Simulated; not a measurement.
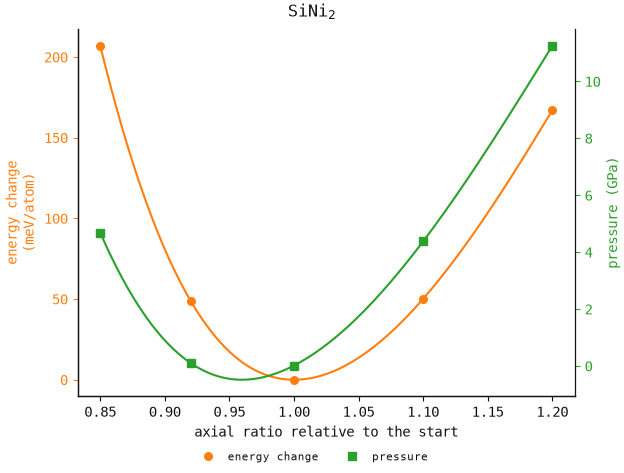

Method: deformation of a crystal at fixed volume, lengths along the axis scaled against those across it, fractional coordinates fixed, by plane-wave density functional theory with PAW datasets, free energies less that of the undisturbed cell, pressure positive in compression; scalar-relativistic. Level: PBEsol, no spin polarisation.

wave cutoff 420 eV; k mesh 18×18×12; occupations Gaussian; smearing width 0.15 eV; k shift (0, 0, 0) (mesh steps); start relaxed; path axial; axis direction (0, 0, 1) (Cartesian unit vector).

Structure:
```xyz
6
Lattice="3.8685 0.0000 0.0000 -1.9342 3.3502 0.0000 0.0000 0.0000 4.9170" Properties=species:S:1:pos:R:3 pbc="T T T"
Si    0.0000    2.2335    3.6877
Si    1.9342    1.1167    1.2292
Ni    0.0000    0.0000    0.0000
Ni    0.0000    0.0000    2.4585
Ni    0.0000    2.2335    1.2292
Ni    1.9342    1.1167    3.6877
```

Figure. Energy change and pressure against relative axial ratio for SiNi₂, space group P6_3/mmc (No. 194).

The energy change is 207 meV/atom at relative axial ratio 0.85 and 167 meV/atom at 1.20; the lowest computed point is at relative axial ratio 1.00 (0 meV/atom). The pressure goes from 4.7 GPa at relative axial ratio 0.85 to 11.2 GPa at 1.20, not monotonically, with a low of 0.0 GPa at 1.00.

Note: no spin polarisation, a magnetic state may lie lower; the atomic fractions, and in a volume scan the shape, are frozen while scaling, which makes layered, chain and framework solids too stiff.

Time and hardware: 5 of the runs behind this (PBEsol single point; inputs of 6 atoms) took 33 to 46 s of wall time each (median 34 s), on one thread of Arm Neoverse V2. Launch command: `dft run input.yaml --threads 1 --pin off --max-ram 2560MiB --backend cpu --events-out ev --progress --plain --runs-dir out`. The hosts were shared, and the program was a development build.
